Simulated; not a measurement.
Run report: Ga₂AsP, geometry relaxation

Ga₂AsP (4 atoms in the cell), computed with DFT PBE, scalar-relativistic, plane waves, PAW, no spin polarisation.

The structure derives from a Materials Project entry. It belongs to a series of runs on one base structure; here: the database's cell, atoms relaxed.

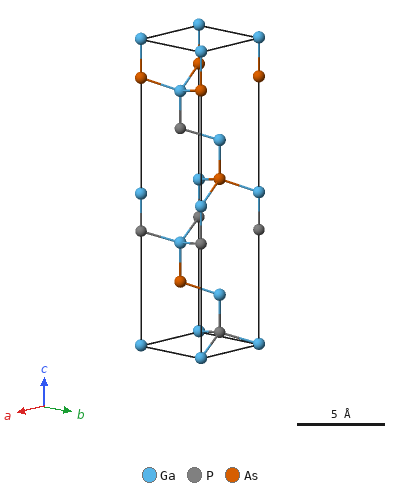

**Figure 1.** The input geometry (ball-and-stick view of the cell 3 times as large as that of the calculation, set on its symmetry axes, seen at an oblique angle). Near neighbours in the crystal (not all of them lie inside the picture): Ga has 1 As at 2.45 Å and 3 P at 2.39 Å; Ga has 3 As at 2.42 Å and 1 P at 2.36 Å; P has 4 Ga at 2.36 to 2.39 Å; As has 4 Ga at 2.42 to 2.45 Å.

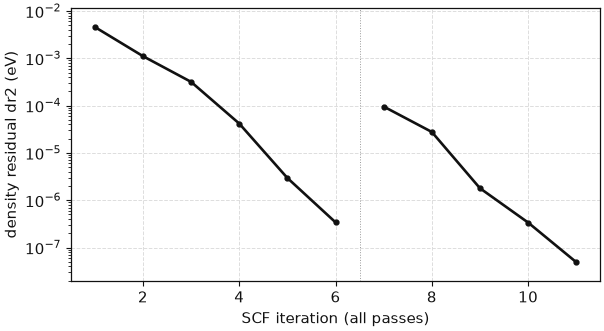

**Figure 2.** Convergence of the self-consistent field: density residual dr2 against the SCF iteration. The dotted lines part the SCF passes of the relaxation: geometry steps, rejected trials and re-solves on a re-selected basis. The passes take 6 and 5 iterations.

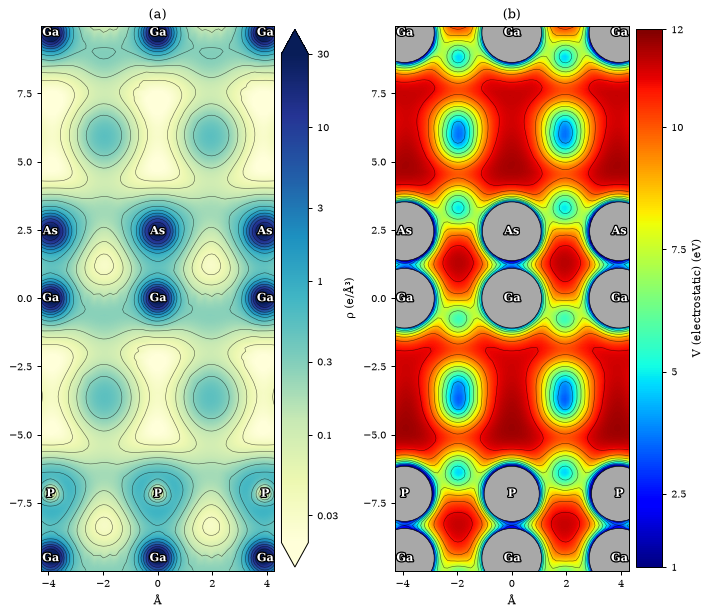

**Figure 3.** (a) valence pseudo-density; (b) electrostatic potential (local pseudopotential plus Hartree) felt by an electron on the (100) plane of the conventional cell. Grey discs, where drawn, cover atomic cores. The section cuts through Ga, P and As sites. Ga–P (2.36 Å): the density is about 0.55 e/Å³ at the midpoint. Ga–As (2.45 Å): ρ is about 0.5 e/Å³ halfway. Away from the nuclei the density in this plane falls to 0.02 e/Å³ at its lowest. Outside the cores the potential energy rises away from the atoms and is highest about 2.4 Å from the nearest atoms; outside the discs it spans about 10 eV, and its zero is arbitrary. The fields are those of the smooth PAW valence density.

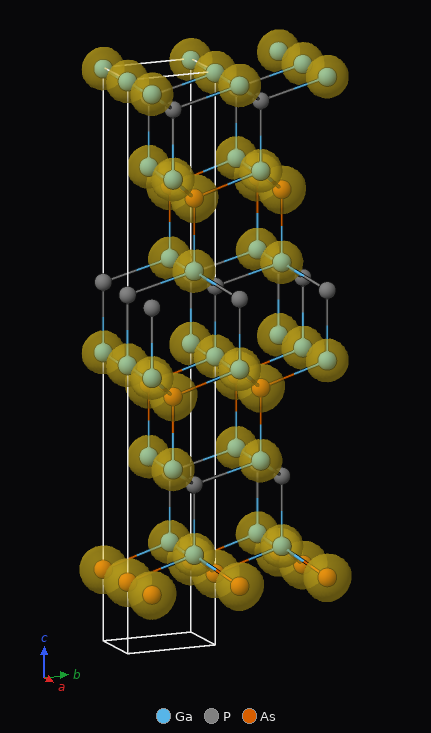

**Figure 4.** Isosurface of the valence pseudo-density at 1 e/Å³ (yellow), seen slightly off an axis. Sticks mark near contacts. The outline is the cell set on symmetry axes. At this value the density breaks into separate islands; it holds about 65 % of the electrons treated as valence (semicore included). It is pinched off along the Ga–P (2.36 Å) and Ga–As (2.43 Å) contacts. On the grid the lowest density along these lines, outside the cores, is 0.53 e/Å³ (Ga–P, 2.36 Å) and 0.5 e/Å³ (Ga–As, 2.43 Å).

These pictures come from the run below.

The input:
```yaml
crystal:
  lattice:
    - [1.965109438, 1.134556463, 6.4172648725]
    - [-1.965109438, 1.134556463, 6.4172648725]
    - [0.0, -2.2691129261, 6.4172648725]
  atoms:
    - { symbol: Ga, position: [0.9975557, 0.9975557, 0.9975557] }
    - { symbol: Ga, position: [0.50249104, 0.50249104, 0.50249104] }
    - { symbol: P, position: [0.62501978, 0.62501978, 0.62501978] }
    - { symbol: As, position: [0.12493347, 0.12493347, 0.12493347] }
basis:
  ecutwfc: 420
kpoints:
  mp_grid: { grid: [12, 12, 12] }
hamiltonian:
  xc: pbe
scf:
  occupations: { method: gaussian, width: 0.02 }
output:
  forces: true
  stress: true
  eigenvalues: true
  write_density: true
  write_potential: true
  elf: true
  volumetric_format: npy
relax:
  adjacent_minimum: "off"
  f_tol: 0.01
  max_steps: 40
```

Launch command:
```bash
dft run input.yaml --threads 1 --pin off --max-ram 2560MiB --backend cpu --events-out ev --progress --plain --runs-dir out
```

What the program printed:
```
Warning: output.stress: scf.convergence.dr2_threshold = 1e-7 eV (the SCF's general default) is looser than the 4e-10 eV advised for a printed stress (1e-10 eV for each atom of the cell: 4). What an SCF threshold leaves in a stress goes as its square root, and in the free energy as the threshold itself, and one threshold admits the most on a small cell: of the crystals measured, under no hybrid functional and no lock of the moments, on runs that ended without the residual-converged pass, on stresses that held no estimate of that error, the worst erred by over 100 MPa in a component at 1e-7 eV an atom and by under 5 at 1e-10. Every solve of this run answers to scf.convergence.dr2_threshold, and the tensor of one is reported: a single SCF on the reported geometry and on this run's grids (its basis.xc_grid and basis.ecutrho_ratio typed), with scf.convergence.dr2_threshold at 4e-10 eV or tighter, prints it and tightens no other solve. Else set scf.convergence.dr2_threshold to 4e-10 eV or tighter. The threshold is an SCF's pass mark: one that does not reach it within its budget of iterations ends unconverged, or closes short of it on a stop that the run arms, and scf.convergence.dr2_threshold's page says what that costs each kind of run
basis.fft_grid_basis auto: the FFT boxes are laid along the combinations [[1, -1, 0], [0, 1, 0], [0, -1, 1]] of the cell's own vectors, 3.930, 6.807 and 3.930 Å long. The dense box has 27×48×27 points. Along the cell's own vectors, as sized, it would have 48×48×48, 3.16 times as many. Of the 6 symmetry operations that the crystal satisfies within crystal.symmetry.tolerance (time reversal apart; of a slab, those that keep its plane) the dense box along the cell's own vectors carries 6, and the one as laid loses 4 of those. basis.fft_grid_basis: typed keeps the cell's own vectors: state it where this run's energies or levels are differenced outside the engine with another run's, or held beside a run that keeps those vectors. Those combinations have planes normal to reciprocal vector 3, as the cell's own vectors have. Each planar average written beside output.write_density, output.write_potential has a row for each plane of the box: 27. The volumetric files lie along those combinations, not along the cell's own vectors: a cube or XSF file states them, and fields.json those of NumPy files.
Engine: dft, x86_64-unknown-linux-gnu
Pseudopotentials: kind: paw
Pseudopotential: Ga, paw, valence charge 13, recommended cutoff 420 eV (normal), Ga.paw
Pseudopotential: P, paw, valence charge 5, recommended cutoff 420 eV (normal), P.paw
Pseudopotential: As, paw, valence charge 15, recommended cutoff 420 eV (normal), As.paw
Functional definition: PBE
  parameter kappa = 0.804
  parameter beta = 0.06672455060314922
  exchange = pbe_x(kappa = kappa, mu = beta*pi^2/3)
  correlation = pbe_c(beta = beta)
Crystal: 4 atoms, lattice volume = 85.845 Å³
Basis set: ecut = 420 eV, 1701 PW (Γ), FFT grids on a1−a2, a2, −a2+a3, exchange–correlation on 54×96×54 points (8 copies of the dense FFT grid, shifted against one another)
Bands: 28, of which v1, the nominal top of the filled ones, is band 23 counted from 1 (22 counted from 0)
Symmetry: 6 space group operations
Space group: R3m (ITA 160), of the structure as read, at distance tolerance 4.4e-5 Å
k-points: 189 of 1728 (time reversal used)
Non-local potential: Ga, projectors of the file, l = 0: 2, l = 1: 2, l = 2: 3, l = 3: 1
Non-local potential: P, projectors of the file, l = 0: 2, l = 1: 2, l = 2: 2
Non-local potential: As, projectors of the file, l = 0: 2, l = 1: 2, l = 2: 3, l = 3: 1
PAW form: soft (Blöchl's): semilocal exchange-correlation on the pseudo side does not see the compensation charge
PAW one-centre angular grid: Ga, 590 points (default); XC on 64 Gauss nodes
PAW one-centre angular grid: P, 110 points (default); XC on 64 Gauss nodes
PAW one-centre angular grid: As, 590 points (default); XC on 64 Gauss nodes
Initial density: superposition of atomic densities (neutral atoms: chi_scale 0, normalization atom), corrected by the library's trained network
Initial wavefunctions: pseudopotential atomic-orbital guess
Functional: x = pbe(κ = 0.804, μ = 0.2195149727645171), c = pbe(β = 0.06672455060314922)
SCF iter   1: F=—  HF=-13179.354994 eV  |F-HF|=—  |Δ(HF+E_count)|=         —  Δρ=1.73e-3  dr2=4.59e-3  ethr=1.77e-3  ⟨swp⟩=6.9  Hψ=23733  notcnv=0
preconditioner: auto → Resta (q_TF=auto, 2.459 Å⁻¹)  ε∞=3.8  [insulator: Δε(μ)=1.000 eV  Ē_g=14.271 eV  σ=0.020 eV  W_gap=1.00  n_scr=22 (ndim 8)  ℏωp=24.0 eV  f_vac=0.043  D(μ)=0.00/eV (n_scr^D=0)  ε∞_Penn≈3.8]
SCF iter   2: F=—  HF=-13179.352271 eV  |F-HF|=—  |Δ(HF+E_count)|=   2.72e-3  Δρ=1.08e-3  dr2=1.11e-3  ethr=9.98e-6  ⟨swp⟩=2.3  Hψ=11060  notcnv=0  defer=189
SCF iter   3: F=—  HF=-13179.352113 eV  |F-HF|=—  |Δ(HF+E_count)|=   1.58e-4  Δρ=4.51e-4  dr2=3.17e-4  ethr=2.41e-6  ⟨swp⟩=2.1  Hψ=8057  notcnv=0  defer=189
SCF iter   4: F=—  HF=-13179.352165 eV  |F-HF|=—  |Δ(HF+E_count)|=   5.18e-5  Δρ=1.92e-4  dr2=4.17e-5  ethr=6.89e-7  ⟨swp⟩=2.0  Hψ=6606  notcnv=0  defer=189
SCF iter   5: F=—  HF=-13179.352197 eV  |F-HF|=—  |Δ(HF+E_count)|=   3.25e-5  Δρ=4.82e-5  dr2=2.95e-6  ethr=9.07e-8  ⟨swp⟩=2.0  Hψ=8513  notcnv=0  defer=189
SCF iter   6: F=-13179.352201 eV  HF=-13179.352202 eV  |F-HF|=5.70e-7  |Δ(HF+E_count)|=   4.53e-6  Δρ=1.67e-5  dr2=3.41e-7  ethr=5.43e-9  ⟨swp⟩=14.1  Hψ=54026  notcnv=0
SCF 1 converged in 6 iterations: F = -13179.352201 eV  dr2 = 3.41e-7
  greatest PAW one-centre occupation: 0.999 electrons in one spin orbital (limit 2), on the As atom at site 3 (counted from 0), in its partial waves of l = 2
relax step   1: F+E_penalty+E_count = -13179.35220126 eV  Δ(F+E_penalty+E_count) = +0.000e0 eV  max|allowed force component| = 3.798e-2 eV/Å  Δτ_max = 0.0000 Å  (6 SCF iters, dr2 threshold 2.50e-6 eV, accepted)
Initial density: handed on by an earlier stage of this run
Initial wavefunctions: those handed on with the density
iter 1 solved again at ethr=2.10e-7 eV; its pass at ethr=3.10e-3 eV (dr2=9.68e-5 eV) is discarded
SCF iter   1: F=—  HF=-13179.352427 eV  |F-HF|=—  |Δ(HF+E_count)|=         —  Δρ=3.55e-4  dr2=9.55e-5  ethr=2.10e-7  ⟨swp⟩=2.0  Hψ=16541  notcnv=0  defer=189
preconditioner: auto → Resta (q_TF=auto, 2.459 Å⁻¹)  ε∞=3.8  [insulator: Δε(μ)=0.984 eV  Ē_g=14.260 eV  σ=0.020 eV  W_gap=1.00  n_scr=22 (ndim 8)  ℏωp=24.0 eV  f_vac=0.036  D(μ)=0.00/eV (n_scr^D=0)  ε∞_Penn≈3.8]
SCF iter   2: F=—  HF=-13179.352411 eV  |F-HF|=—  |Δ(HF+E_count)|=   1.68e-5  Δρ=1.89e-4  dr2=2.77e-5  ethr=2.08e-7  ⟨swp⟩=2.0  Hψ=5738  notcnv=0  defer=189
SCF iter   3: F=—  HF=-13179.352404 eV  |F-HF|=—  |Δ(HF+E_count)|=   6.17e-6  Δρ=3.81e-5  dr2=1.79e-6  ethr=6.02e-8  ⟨swp⟩=3.0  Hψ=9493  notcnv=0  defer=189
SCF iter   4: F=—  HF=-13179.352404 eV  |F-HF|=—  |Δ(HF+E_count)|=   6.92e-7  Δρ=1.82e-5  dr2=3.37e-7  ethr=3.88e-9  ⟨swp⟩=2.0  Hψ=9474  notcnv=0  defer=189
SCF iter   5: F=-13179.352404 eV  HF=-13179.352404 eV  |F-HF|=1.19e-8  |Δ(HF+E_count)|=   7.38e-8  Δρ=6.52e-6  dr2=4.90e-8  ethr=2.17e-10  ⟨swp⟩=14.0  Hψ=39045  notcnv=0
SCF 2 converged in 5 iterations: F = -13179.352404 eV  dr2 = 4.90e-8
  Residual-converged pass: ⟨swp⟩=1.0  Hψ=6051  notcnv=0  max |occ|·‖R‖ = 7.1e-9 eV (tolerance 1.0e-8 eV)  dr2=4.90e-8  dr2_onsite=1.42e-8  max |Δocc| = 8.6e-271
relax step   2: F+E_penalty+E_count = -13179.35240369 eV  Δ(F+E_penalty+E_count) = -2.024e-4 eV  max|allowed force component| = 7.227e-3 eV/Å  Δτ_max = 0.0035 Å  (5 SCF iters, accepted)
SCF converged after 5 iterations
Free energy (F): -13179.352404 eV
Harris-Foulkes:  -13179.352404 eV  (|F-HF|=1.19e-8)
Internal energy: -13179.352404 eV  (E = F + TS)
E sigma→0 (E₀):  -13179.352404 eV
Fermi energy:    8.219453 eV
--- Per-component energies (eV) ---
  E_band       = -373.452079
  E_kinetic    = 405.508173
  E_local      = -6383.100226  (includes V_loc(G=0)·N_el)
  E_nonlocal   = 212.972883
  E_hartree    = 3123.063864
  E_xc         = -279.154701
  E_vxc        = -256.406116  (∫ρ·V_xc dr)
  E_paw        = -6382.647200  (= ΣΔE_a)
  E_vpaw       = -598.558701  (= ΣTr[D̂ρ^β])
  E_aug_tail   = -0.000230  (compensation charges beyond the density's cutoff)
  E_ewald      = -3875.994966
  E_smearing   = -0.000000  (= −TS)
  E_closure    = 0.000000  (closes the sum)
  Σ components = -13179.352404   (vs F -13179.352404, Δ=0.00e0)
--- Forces (eV/Å), atoms counted from 1 ---
  atom   1  Ga     0.00000000    -0.00000000     0.00121458
  atom   2  Ga     0.00000000     0.00000000    -0.00349558
  atom   3  P      0.00000000     0.00000000    -0.00494141
  atom   4  As     0.00000000    -0.00000000     0.00722880
  max |Σ_I F_I| component: 6.39e-6 eV/Å
--- Stress (GPa, compression-positive) ---
        2.612125       0.000000       0.000000
        0.000000       2.612125      -0.000000
        0.000000      -0.000000       2.731874
  P = ⅓ Tr σ = 2.6520 GPa (26.520 kbar)
--- Band table (eV; the first three rows and the last of 189) ---
  k-point 0: bands = ["-27.2790", "-27.2757", "-27.2757", "-27.2658", "-27.2658", "-7.1578", "-7.0959", "-7.0959", "-7.0239", "-7.0239", "-6.9779", "-6.9285", "-6.9285", "-6.8542", "-6.8542", "-4.9631", "-3.0415", "1.0087", "6.4126", "6.4126", "7.6119", "7.7309", "7.7309", "8.7077", "8.9893", "11.3852", "11.3852", "11.4891"]
  k-point 1: bands = ["-27.2789", "-27.2758", "-27.2757", "-27.2658", "-27.2657", "-7.1577", "-7.0986", "-7.0937", "-7.0250", "-7.0234", "-6.9775", "-6.9307", "-6.9265", "-6.8555", "-6.8542", "-4.8842", "-2.9887", "1.0586", "5.8146", "6.3134", "6.8138", "7.4706", "7.5336", "9.3373", "9.6437", "11.2928", "11.6581", "11.7326"]
  k-point 2: bands = ["-27.2787", "-27.2758", "-27.2756", "-27.2658", "-27.2655", "-7.1587", "-7.1049", "-7.0878", "-7.0278", "-7.0219", "-6.9790", "-6.9338", "-6.9211", "-6.8590", "-6.8540", "-4.6524", "-2.8395", "1.1841", "4.7802", "5.5101", "6.0713", "7.0723", "7.0899", "9.9975", "10.3356", "11.1631", "12.1270", "12.3132"]
  k-point 188: bands = ["-27.2790", "-27.2757", "-27.2757", "-27.2658", "-27.2658", "-7.1510", "-7.0946", "-7.0946", "-7.0221", "-7.0221", "-6.9910", "-6.9311", "-6.9311", "-6.8548", "-6.8548", "-4.3466", "-4.0988", "3.4834", "3.7774", "6.6403", "6.6403", "7.2893", "7.2893", "9.1660", "9.6794", "12.0438", "12.0438", "12.5591"]
--- Relaxed structure (2 steps of the walk, 2 accepted, 0 SCFs on fresh bases) ---
  F+E_penalty+E_count = -13179.35240369 eV   max|allowed force component| = 7.227e-3 eV/Å
  atoms:
    - { symbol: Ga, position: [0.997391782567182, 0.997391782567182, 0.9973917825671821] }
    - { symbol: Ga, position: [0.5026680243446591, 0.5026680243446591, 0.502668024344659] }
    - { symbol: P, position: [0.6251878131680036, 0.6251878131680036, 0.6251878131680038] }
    - { symbol: As, position: [0.1247523699201551, 0.1247523699201551, 0.12475236992015513] }
```

Trajectory as extended XYZ (Å, eV, eV/Å), 2 frames, from step=1 to step=2:
```
4
Lattice="1.9651 1.1346 6.4173 -1.9651 1.1346 6.4173 0.0000 -2.2691 6.4173" Properties=species:S:1:pos:R:3:forces:R:3 step=1 energy=-13179.35220
Ga    0.0000    0.0000   19.2047    0.0000   0.0000  -0.0311
Ga    0.0000    0.0000    9.6739    0.0000   0.0000   0.0374
P     0.0000    0.0000   12.0328    0.0000   0.0000   0.0317
As    0.0000    0.0000    2.4052    0.0000   0.0000  -0.0380
4
Lattice="1.9651 1.1346 6.4173 -1.9651 1.1346 6.4173 0.0000 -2.2691 6.4173" Properties=species:S:1:pos:R:3:forces:R:3 step=2 energy=-13179.35240
Ga    0.0000    0.0000   19.2016    0.0000   0.0000   0.0012
Ga    0.0000    0.0000    9.6773    0.0000   0.0000  -0.0035
P     0.0000    0.0000   12.0360    0.0000   0.0000  -0.0049
As    0.0000    0.0000    2.4017    0.0000   0.0000   0.0072
```

Results in brief:

| quantity | value |
| --- | --- |
| outcome | converged |
| space group (tolerance 0.01 Å) | R3m (160) |
| electrons treated | 46 |
| free energy | −13179.3524 eV |
| Fermi energy | 8.219 eV |
| gap on the k-point mesh | 0.98 eV |
| pressure | 2.65 GPa |
| final volume | 85.84 Å³ |
| largest force (length of the vector) at the end | 0.007 eV/Å |
| final cell | a = 6.807 Å, b = 6.807 Å, c = 6.807 Å, α = 33.56°, β = 33.56°, γ = 33.56° |
| hardware | 1 thread of Intel Xeon @ 2.70GHz, 189 GiB of memory available, shared host |
| wall time | 2 min |
| peak memory | 0.67 GiB |

Notes:

Warnings of the run: the SCF threshold is looser than advised for the printed stress.
